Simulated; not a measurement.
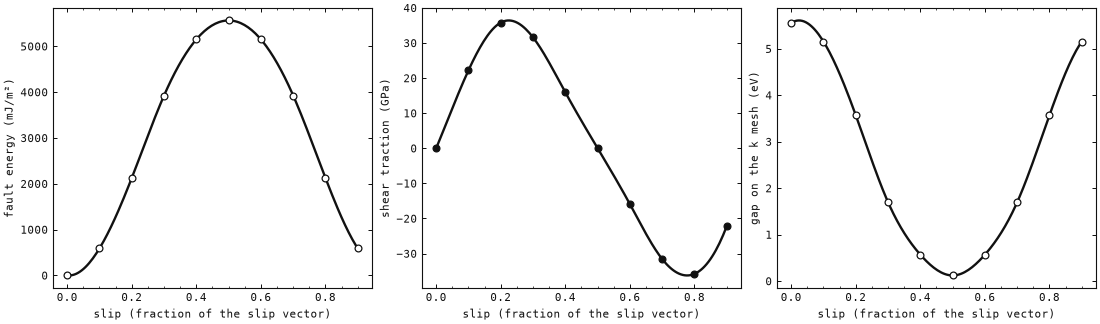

The plot gives the computed fault energy, shear traction and gap on the k mesh against slip for SiO₂, space group P6_222 (No. 180).

Structure:
```yaml
crystal:
  lattice:
    - [2.55245, -4.42097, 0.00000]
    - [0.00000, 0.00000, -5.58469]
    - [7.65734, 4.42097, 0.00000]
  atoms:
    - { symbol: Si, position: [0.25000, 0.00000, 0.90600] }
    - { symbol: Si, position: [0.75000, 0.00000, 0.40600] }
    - { symbol: Si, position: [0.75000, 0.66667, 0.90600] }
    - { symbol: Si, position: [0.25000, 0.66667, 0.40600] }
    - { symbol: Si, position: [0.50000, 0.33333, 0.65600] }
    - { symbol: Si, position: [0.00000, 0.33333, 0.15600] }
    - { symbol: O, position: [0.00000, 0.83333, 0.86396] }
    - { symbol: O, position: [0.50000, 0.83333, 0.36396] }
    - { symbol: O, position: [0.68806, 0.50000, 0.75998] }
    - { symbol: O, position: [0.18806, 0.50000, 0.25998] }
    - { symbol: O, position: [0.18806, 0.16667, 0.05202] }
    - { symbol: O, position: [0.68806, 0.16667, 0.55202] }
    - { symbol: O, position: [0.50000, 0.83333, 0.94804] }
    - { symbol: O, position: [0.00000, 0.83333, 0.44804] }
    - { symbol: O, position: [0.81194, 0.50000, 0.05202] }
    - { symbol: O, position: [0.31194, 0.50000, 0.55202] }
    - { symbol: O, position: [0.31194, 0.16667, 0.75998] }
    - { symbol: O, position: [0.81194, 0.16667, 0.25998] }
```

Calculation: rigid slide of a crystal across a plane by tilting cell vector c, one fault a cell, unrelaxed, by plane-wave density functional theory with PAW datasets, free energies less that of the undisturbed cell; scalar-relativistic. Level: PBE, no spin polarisation.

```tsv
setting	value
wave cutoff	420 eV
k mesh	5×4×3
occupations	Gaussian
smearing width	0.05 eV
k shift	(0, 0, 0) (mesh steps)
start	relaxed
height of the cut	0 (fraction of cell vector c)
slip vector	(1, 0) (multiples of cell vectors a and b)
```

The points at slip 0.6, 0.7, 0.8 and 0.9 follow from computed ones by symmetry.

> How high is the barrier to slip, and is there a metastable fault?

The highest fault energy among the points, a lower bound to the barrier to rigid slip along this vector, is 5560 mJ/m² at slip 0.5; no local minimum, hence no metastable fault, shows among the points.

> How does the shear traction vary with slip?

It goes from 0.00 GPa at slip 0.0 to −22.20 GPa at 0.9, not monotonically, with a high of 35.79 GPa at 0.2 and a low of −35.79 GPa at 0.8.

> What happens to the gap?

It stays open and runs from 5.554 eV at slip 0.0 to 5.153 eV at 0.9, with its least value, 0.120 eV, at 0.5.

Note: odd k mesh can miss points on the zone edge.

Cost: 6 of the runs behind this (PBE single point; inputs of 18 atoms) took 18 to 38 s of wall time each (median 25 s), on 2 threads of Arm Neoverse V2. Launch command: `dft run input.yaml --threads 2 --pin off --max-ram 5120MiB --backend cpu --events-out ev --progress --plain --runs-dir out`. The hosts were shared, and the program was a development build.
